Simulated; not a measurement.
Input of the run:

```
crystal:
  lattice:
    - [-2.0165920263, 2.0165920263, 4.930690453]
    - [2.0165920263, -2.0165920263, 4.930690453]
    - [2.0165920263, 2.0165920263, -4.930690453]
  atoms:
    - { symbol: Ca, position: [0.0, 0.0, 0.0] }
    - { symbol: Si, position: [0.3798148094, 0.3798148094, 0.0] }
    - { symbol: Si, position: [0.6201851906, 0.6201851906, 0.0] }
    - { symbol: Cu, position: [0.75, 0.25, 0.5] }
    - { symbol: Cu, position: [0.25, 0.75, 0.5] }
basis:
  ecutwfc: 500
kpoints:
  mp_grid: { grid: [12, 12, 12] }
  band_path:
    path:
      - [[0.0, 0.0, 0.0], [0.0, 0.0, 0.5], [0.25, 0.25, 0.25], [0.0, 0.5, 0.0], [0.0, 0.0, 0.0], [0.5, 0.5, -0.5], [0.29181775, 0.70818225, -0.29181775]]
      - [[-0.29181775, 0.29181775, 0.29181775], [0.0, 0.0, 0.0]]
      - [[0.0, 0.0, 0.5], [-0.08363549, 0.08363549, 0.5]]
      - [[0.5, 0.5, -0.08363549], [0.5, 0.5, -0.5]]
    npoints: 14
hamiltonian:
  xc: r2scan
scf:
  occupations: { method: gaussian, width: 0.1 }
  n_extra_bands: 12
output:
  forces: true
  stress: true
  eigenvalues: true
  populations: true
  dos: { projected: true, de: 0.02, nscf_kmesh: { grid: [18, 18, 18] } }
  bader: true
  write_density: true
  write_potential: true
  elf: true
  volumetric_format: npy
```

Command:
```bash
dft run input.yaml --threads 1 --pin off --max-ram 2560MiB --backend cpu --events-out ev --progress --plain --runs-dir out
```

What does the calculation give for the electronic structure? The path is Γ–X–P–N–Γ–M–S|S0–Γ|X–R|G–M.

A metal: 3 bands cross the Fermi level along this path. Bands cross the Fermi level on Γ–X, P–N, N–Γ, Γ–M, M–S, S0–Γ and G–M, and not on X–P and X–R. At P the nearest levels lie 1.72 eV below and 2.07 eV above the Fermi level.

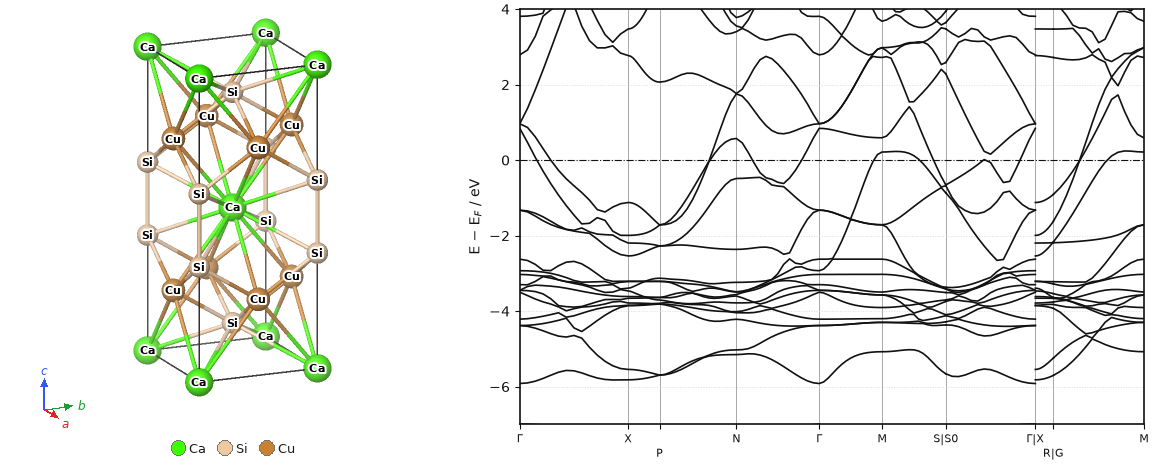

Band structure, beside the structure. Energies are counted from the Fermi level.

Cost: the r2SCAN single point behind this (5 atoms in its input) took 8.1 min of wall time on one thread of Intel Xeon at 2.5 GHz (Skylake/Cascade Lake), with a peak memory of 1.5 GiB. The host was shared, so the time is rough. The program was a development build.
